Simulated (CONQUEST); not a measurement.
**Energy of LaBiS₂O along an even scaling of the cell**

System: LaBiS₂O (10 atoms in the cell).
Method: Kohn-Sham DFT of a periodic cell, PBE, PseudoDojo NC PBE, no spin polarisation (CONQUEST 1.3).

The 7 runs differ only in the geometry, by an even scaling of the cell at fixed fractional positions. The structure derives from a Materials Project entry.

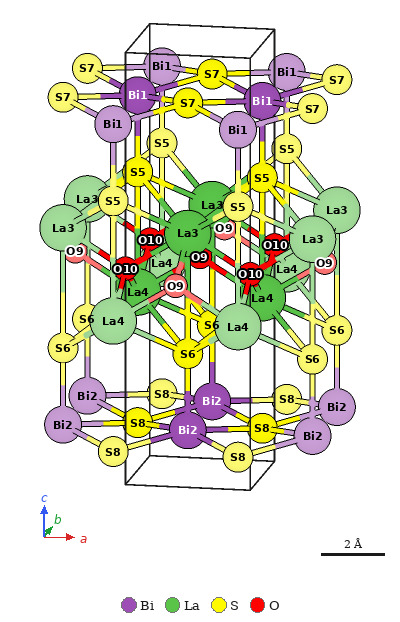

Figure 1. The structure of run 4 (ball-and-stick view of the cell of the calculation, seen slightly off an axis; neighbours outside the cell are drawn fainter; atoms are numbered from 1 in the order of the input). An atom can appear more than once, as a periodic image.

### Input of run 4
```
IO.Title LaBiS2O
IO.Coordinates coords.dat
IO.FractionalAtomicCoords T
IO.Iprint 2
IO.Iprint_init 1
General.NumberOfSpecies 4
General.PseudopotentialType hamann
AtomMove.TypeOfRun static
AtomMove.FullStress T
Grid.PointsAlongX 48
Grid.PointsAlongY 48
Grid.PointsAlongZ 160
DM.SolutionMethod diagon
Diag.MPMesh T
Diag.GammaCentred T
Diag.MPMeshX 7
Diag.MPMeshY 7
Diag.MPMeshZ 2
Diag.kT 0.00183747
minE.SCTolerance 1e-6
SC.MaxIters 100
IO.AtomChargeOutput T
SC.KerkerPreCondition T
SC.KerkerFactor 0.3
SC.LinearMixingFactor 0.3
%block ChemicalSpeciesLabel
1 208.980 Bi
2 138.910 La
3 32.070 S
4 16.000 O
%endblock
```

Command:
```bash
OMP_NUM_THREADS=1 Conquest
```

Lattice vectors (Å) and fractional positions of run 4:
```
   4.055497    0.000000    0.000000
   0.000000    4.055497    0.000000
   0.000000    0.000000   14.173265
Bi  0.000000  0.500000  0.867775
Bi  0.500000  0.000000  0.132225
La  0.500000  0.000000  0.587742
La  0.000000  0.500000  0.412258
S   0.000000  0.500000  0.690201
S   0.500000  0.000000  0.309799
S   0.500000  0.000000  0.890020
S   0.000000  0.500000  0.109980
O   0.500000  0.500000  0.500000
O   0.000000  0.000000  0.500000
```

Run 3 has the same physical settings and fractional positions; its lattice vectors (Å) are:
```
   4.028278    0.000000    0.000000
   0.000000    4.028278    0.000000
   0.000000    0.000000   14.078140
```

### Results, with one run withheld

| run | volume per atom (Å³) | free energy per atom, from the lowest run given (meV) | pressure (GPa) | gap on the mesh (eV) |
| --- | --- | --- | --- | --- |
| 1 | 21.912 | 90.55 | 11.84 | 1.18 |
| 2 | 22.378 | 59.90 | 9.25 | 1.15 |
| 3 | 22.845 | ? | ? | ? |
| 4 | 23.311 | 19.34 | 4.92 | 1.05 |
| 5 | 23.777 | 7.76 | 3.11 | 1.01 |
| 6 | 24.243 | 1.50 | 1.27 | 0.97 |
| 7 | 24.709 | 0.00 | −0.19 | 0.93 |

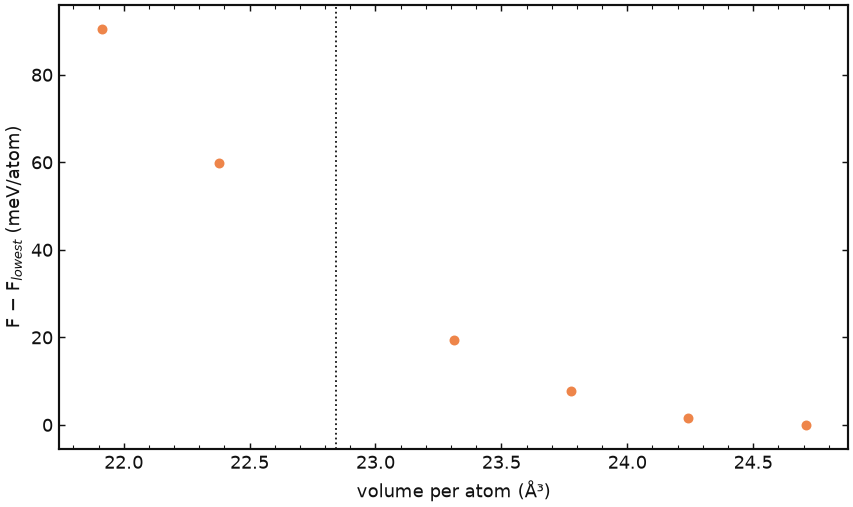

Figure 2. Free energy per atom of the runs given; the dotted line marks run 3.

Fit the runs given and predict run 3.

A cubic polynomial in V^(−2/3) (the Birch–Murnaghan form), fitted to the 6 runs given, misses them by at most 0.10 meV per atom. With x = V^(−2/3) − 0.12240 Å⁻², it reads F = 18.005 + 8412.5 x + 9.8386e+05 x² + 1.1898e+06 x³ (meV per atom). At run 3 it gives 36.40 meV per atom, and the run itself gives 36.48. The slope of the fit gives a pressure −dF/dV of 6.95 GPa there, and the run prints 6.93 GPa. The fit has its minimum at 24.642 Å³ per atom, where V d²F/dV² gives 78.1 GPa. Cell shape and fractional positions are held, so this is the stiffness under even scaling; the relaxed bulk modulus wasn't computed and can be far lower in a crystal of layers, chains or molecules like this one. The gap on the mesh goes, without turning, from 1.18 eV in run 1 to 0.93 eV in run 7; run 3 has 1.10 eV. These are gaps of this functional on this mesh, which can miss the band edges; they aren't the measured gap.

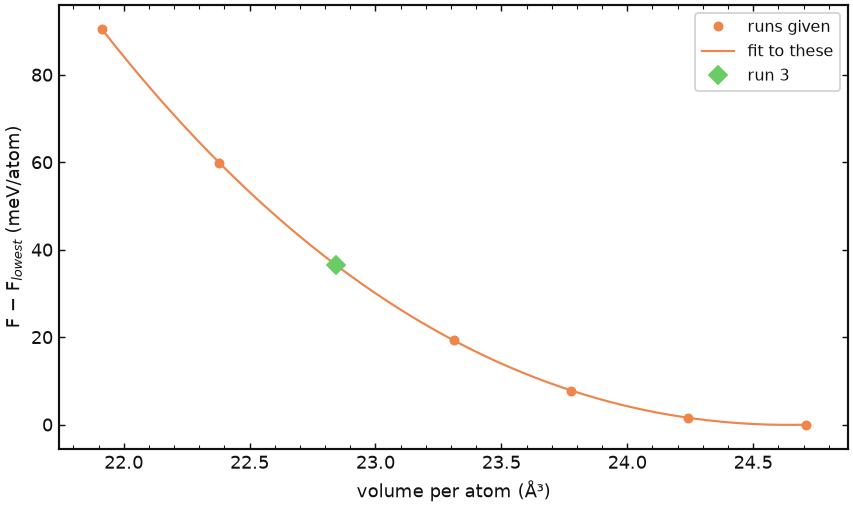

Figure 3. The fit and the withheld run.

### Some lines of the output (run 3)
```
[...]
          DFT Total Energy                 :      -311.807338624411841 Ha
          DFT Total Energy                 :      -311.807503982074081 Ha
          DFT Total Energy                 :      -311.807508556521611 Ha
          DFT Total Energy                 :      -311.807544976502300 Ha
          DFT Total Energy                 :      -311.807547323747713 Ha
          DFT Total Energy                 :      -311.807546597417968 Ha
          DFT Total Energy                 :      -311.807546079632743 Ha
          DFT Total Energy                 :      -311.807547152052393 Ha
          DFT Total Energy                 :      -311.807548117668546 Ha
          DFT Total Energy                 :      -311.807548311266373 Ha
          DFT Total Energy                 :      -311.807548932623263 Ha
          DFT Total Energy                 :      -311.807549207184024 Ha
      |* DFT total energy        =      -311.807549207184024 Ha
    force: Average pressure:      6.92612179 GPa
```

Notes: Points of doubt noted for this run: small atomic basis. Spin–orbit coupling is left out, which matters for Bi. With a small basis of atomic orbitals these values can differ much from converged plane-wave results.

Time and hardware: 7 timed runs behind this (PBE equation of state) took 3.2 to 3.7 min of wall time each (median 3.5 min), on one thread of Intel Xeon Platinum 8488C (Sapphire Rapids). The hosts were shared with other jobs, which can slow a run.
